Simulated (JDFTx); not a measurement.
**Band-structure run of CaSe**

- system: CaSe (Fm-3m, 2 atoms in the cell)
- method: Kohn-Sham DFT of a periodic cell, r2SCAN, SG15-PBE-1.2, no spin polarisation (JDFTx 1.7.0 (patched build))

The structure derives from an entry of the Crystallography Open Database.

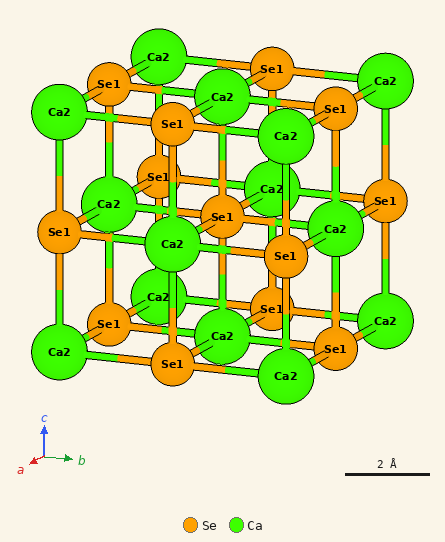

**Figure 1.** The structure as given in the input (ball-and-stick view of the cell 4 times as large as that of the calculation, set on its symmetry axes, seen slightly off an axis; atoms are numbered from 1 in the order of the input). An atom can appear more than once, as a periodic image. Near neighbours in the periodic cell (some may lie outside the picture): Se has 6 Ca at 2.96 Å; Ca has 6 Se at 2.96 Å.

**The input**
```
lattice Face-Centered Cubic 11.1720608488
coords-type Lattice
ion Se     0.5000000000     0.5000000000     0.5000000000 1
ion Ca     0.0000000000     0.0000000000     0.0000000000 1

ion-species pseudo/Se.upf
ion-species pseudo/Ca.upf
elec-cutoff 40 320
elec-ex-corr mgga-x-r2scan mgga-c-r2scan
elec-smearing Fermi 0.0018374661
elec-n-bands 14
electronic-minimize nIterations 30 energyDiffThreshold 1e-06
davidson-band-ratio 1.3
forces-output-coords Cartesian
include path.kpoints
symmetries none
fix-electron-density run.$VAR

dump-name bands.$VAR
dump End Ecomponents EigStats BandEigs Kpoints Forces
```

**File path.kpoints**
```
kpoint +0.0000000000 +0.0000000000 +0.0000000000 0.020000000000
kpoint +0.0714285714 +0.0000000000 +0.0714285714 0.020000000000
kpoint +0.1428571429 +0.0000000000 +0.1428571429 0.020000000000
kpoint +0.2142857143 +0.0000000000 +0.2142857143 0.020000000000
kpoint +0.2857142857 +0.0000000000 +0.2857142857 0.020000000000
kpoint +0.3571428571 +0.0000000000 +0.3571428571 0.020000000000
kpoint +0.4285714286 +0.0000000000 +0.4285714286 0.020000000000
kpoint +0.5000000000 +0.0000000000 +0.5000000000 0.020000000000
kpoint +0.5000000000 +0.0833333333 +0.5833333333 0.020000000000
kpoint +0.5000000000 +0.1666666667 +0.6666666667 0.020000000000
kpoint +0.5000000000 +0.2500000000 +0.7500000000 0.020000000000
kpoint +0.4375000000 +0.3125000000 +0.7500000000 0.020000000000
kpoint +0.3750000000 +0.3750000000 +0.7500000000 0.020000000000
kpoint +0.3281250000 +0.3281250000 +0.6562500000 0.020000000000
kpoint +0.2812500000 +0.2812500000 +0.5625000000 0.020000000000
kpoint +0.2343750000 +0.2343750000 +0.4687500000 0.020000000000
kpoint +0.1875000000 +0.1875000000 +0.3750000000 0.020000000000
kpoint +0.1406250000 +0.1406250000 +0.2812500000 0.020000000000
kpoint +0.0937500000 +0.0937500000 +0.1875000000 0.020000000000
kpoint +0.0468750000 +0.0468750000 +0.0937500000 0.020000000000
kpoint +0.0000000000 +0.0000000000 +0.0000000000 0.020000000000
kpoint +0.0833333333 +0.0833333333 +0.0833333333 0.020000000000
kpoint +0.1666666667 +0.1666666667 +0.1666666667 0.020000000000
kpoint +0.2500000000 +0.2500000000 +0.2500000000 0.020000000000
kpoint +0.3333333333 +0.3333333333 +0.3333333333 0.020000000000
kpoint +0.4166666667 +0.4166666667 +0.4166666667 0.020000000000
kpoint +0.5000000000 +0.5000000000 +0.5000000000 0.020000000000
kpoint +0.5250000000 +0.4500000000 +0.5250000000 0.020000000000
kpoint +0.5500000000 +0.4000000000 +0.5500000000 0.020000000000
kpoint +0.5750000000 +0.3500000000 +0.5750000000 0.020000000000
kpoint +0.6000000000 +0.3000000000 +0.6000000000 0.020000000000
kpoint +0.6250000000 +0.2500000000 +0.6250000000 0.020000000000
kpoint +0.5625000000 +0.2500000000 +0.6875000000 0.020000000000
kpoint +0.5000000000 +0.2500000000 +0.7500000000 0.020000000000
kpoint +0.5000000000 +0.2916666667 +0.7083333333 0.020000000000
kpoint +0.5000000000 +0.3333333333 +0.6666666667 0.020000000000
kpoint +0.5000000000 +0.3750000000 +0.6250000000 0.020000000000
kpoint +0.5000000000 +0.4166666667 +0.5833333333 0.020000000000
kpoint +0.5000000000 +0.4583333333 +0.5416666667 0.020000000000
kpoint +0.5000000000 +0.5000000000 +0.5000000000 0.020000000000
kpoint +0.4791666667 +0.4791666667 +0.5416666667 0.020000000000
kpoint +0.4583333333 +0.4583333333 +0.5833333333 0.020000000000
kpoint +0.4375000000 +0.4375000000 +0.6250000000 0.020000000000
kpoint +0.4166666667 +0.4166666667 +0.6666666667 0.020000000000
kpoint +0.3958333333 +0.3958333333 +0.7083333333 0.020000000000
kpoint +0.3750000000 +0.3750000000 +0.7500000000 0.020000000000
kpoint +0.6250000000 +0.2500000000 +0.6250000000 0.020000000000
kpoint +0.5833333333 +0.1666666667 +0.5833333333 0.020000000000
kpoint +0.5416666667 +0.0833333333 +0.5416666667 0.020000000000
kpoint +0.5000000000 +0.0000000000 +0.5000000000 0.020000000000
```

Machine: 1 thread of Arm Neoverse V1, 24 GiB of memory available, shared host.

Command:
```bash
jdftx -c 1 -i bands.in -o bands.out
```

**The program's output**
```
*************** JDFTx 1.7.0 (patched build) ***************

Input parsed successfully to the following command list (including defaults):
[... the input with its defaults ...]

---------- Initializing the Grid ----------
R =
[            0      5.58603      5.58603  ]
[      5.58603            0      5.58603  ]
[      5.58603      5.58603            0  ]
unit cell volume = 348.61
G =
[  -0.562402   0.562402   0.562402  ]
[   0.562402  -0.562402   0.562402  ]
[   0.562402   0.562402  -0.562402  ]
Minimum fftbox size, Smin = [  64  64  64  ]
Chosen fftbox size, S = [  64  64  64  ]

---------- Initializing tighter grid for wavefunction operations ----------
R =
[            0      5.58603      5.58603  ]
[      5.58603            0      5.58603  ]
[      5.58603      5.58603            0  ]
unit cell volume = 348.61
G =
[  -0.562402   0.562402   0.562402  ]
[   0.562402  -0.562402   0.562402  ]
[   0.562402   0.562402  -0.562402  ]
Minimum fftbox size, Smin = [  48  48  48  ]
Chosen fftbox size, S = [  48  48  48  ]

---------- Exchange Correlation functional ----------
Initialized LibXC exchange functional 'Re-regularized SCAN exchange by Furness et al'
Initialized LibXC correlation functional 'Re-regularized SCAN correlation by Furness et al'

---------- Setting up pseudopotentials ----------
Width of ionic core gaussian charges (only for fluid interactions / plotting) set to 0

Reading pseudopotential file 'pseudo/Se.upf':
  'Se' pseudopotential, 'PBE' functional
  Generated using ONCVPSP code by D. R. Hamann
  6 valence electrons, 0 orbitals, 6 projectors, 602 radial grid points, with lMax = 2
  Core radius for overlap checks: 2.56 bohrs.

Reading pseudopotential file 'pseudo/Ca.upf':
  'Ca' pseudopotential, 'PBE' functional
  Generated using ONCVPSP code by D. R. Hamann
  10 valence electrons, 0 orbitals, 6 projectors, 602 radial grid points, with lMax = 2
  Core radius for overlap checks: 2.06 bohrs.

Initialized 2 species with 2 total atoms.

Folded 50 k-points by 1x1x1 to 50 k-points.

---------- Setting up k-points, bands, fillings ----------
No reducable k-points.
Computing the number of bands and number of electrons
Calculating initial fillings.
nElectrons:  16.000000   nBands: 14   nStates: 50

----- Setting up reduced wavefunction bases (one per k-point) -----
average nbasis = 4216.260 , ideal nbasis = 4212.344

---------- Setting up ewald sum ----------
Optimum gaussian width for ewald sums = 2.537078 bohr.
Real space sum over 1331 unit cells with max indices [  5  5  5  ]
Reciprocal space sum over 2197 terms with max indices [  6  6  6  ]

---------- Allocating electronic variables ----------
Reading n from file 'run.n' ... done
Reading tau from file 'run.tau' ... done
Initializing wave functions:  (No orbitals for LCAO)  bandwidth-limited random numbers

----------- Band structure minimization -------------
Minimization will be done independently for each quantum number.

---- Minimization of quantum number:     0  [ +0.0000000 +0.0000000 +0.0000000 ]  0.040000000 ----
BandDavidson: Iter:   0  Eband: +0.199821150767381
BandDavidson: Iter:   1  Eband: +0.046109950581012  dEband: -1.537112e-01
BandDavidson: Iter:   2  Eband: +0.001991040205308  dEband: -4.411891e-02
BandDavidson: Iter:   3  Eband: -0.007324853139561  dEband: -9.315893e-03
[... 855 lines of inner loops ...]
BandDavidson: Iter:  13  Eband: -0.009645441696323  dEband: -1.607371e-06
BandDavidson: Iter:  14  Eband: -0.009645964301155  dEband: -5.226048e-07
BandDavidson: Converged (dEband<1.000000e-06)
	FillingsUpdate:  mu: +0.261135864  nElectrons: 16.000000

Dumping 'bands.eigStats' ...
	eMin: -1.313763 at state 20 ( [ +0.000000 +0.000000 +0.000000 ] spin 0 )
	HOMO: +0.214464 at state 0 ( [ +0.000000 +0.000000 +0.000000 ] spin 0 )
	mu  : +0.261136
	LUMO: +0.305666 at state 49 ( [ +0.500000 +0.000000 +0.500000 ] spin 0 )
	eMax: +0.562831 at state 10 ( [ +0.500000 +0.250000 -0.250000 ] spin 0 )
	HOMO-LUMO gap: +0.091201
	Optical gap  : +0.126730 at state 49 ( [ +0.500000 +0.000000 +0.500000 ] spin 0 )
Done!
```

**Summary**

- outcome: converged
- space group (tolerance 0.01 Å): Fm-3m (225)
- electrons treated: 16
- gap on the band path: 2.48 eV
- wall time: 3.4 min
- peak memory: 0.12 GiB

**Notes**

Points of doubt noted for this run: metagga forces on grid.
